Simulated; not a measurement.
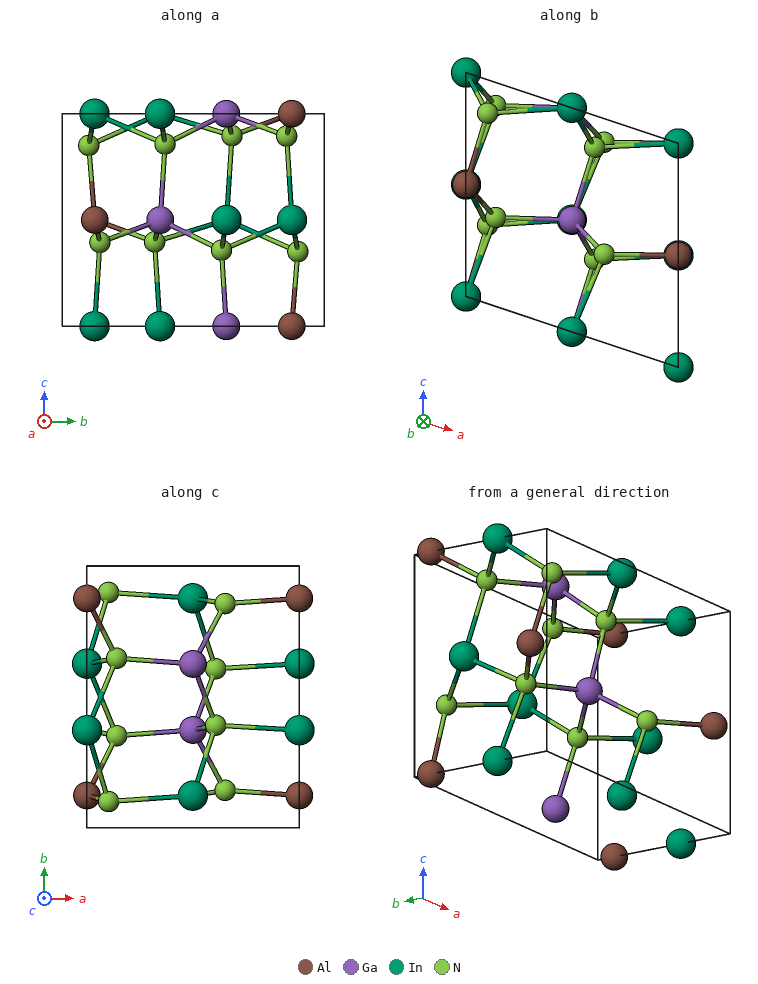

Structure drawing (ball-and-stick), viewed along the a axis, along the b axis, along the c axis and from a general direction. Thin lines show the conventional unit cell, with boundary atoms drawn in all their periodic places.

Sticks mark Al–N up to 2.40 Å, Ga–N up to 2.46 Å, In–N up to 2.72 Å (cut-off distances).

**What ratio of elements does the structure have?**

AlIn₂GaN₄. The cell holds 2 Al, 4 In, 2 Ga, 8 N, counting shared atoms by their share.

**What is the Hermann-Mauguin symbol of the space group?**

Pc (No. 7).

**How many neighbours does Ga have, and of what kind?**

Four N in a tetrahedral arrangement.

Source of the structure: a structure listed in the Materials Project, with elements exchanged, so it need not be a known form of the compound. This is the structure after a relaxation with DFT PBEsol, scalar-relativistic, plane waves, PAW.

The PBEsol cell relaxation behind this (16 atoms in its input) took 4.6 min of wall time on 2 threads of Intel Xeon 6975P-C (Granite Rapids), with a peak memory of 1.7 GiB. The host was shared, so the time is rough. The program was a development build.
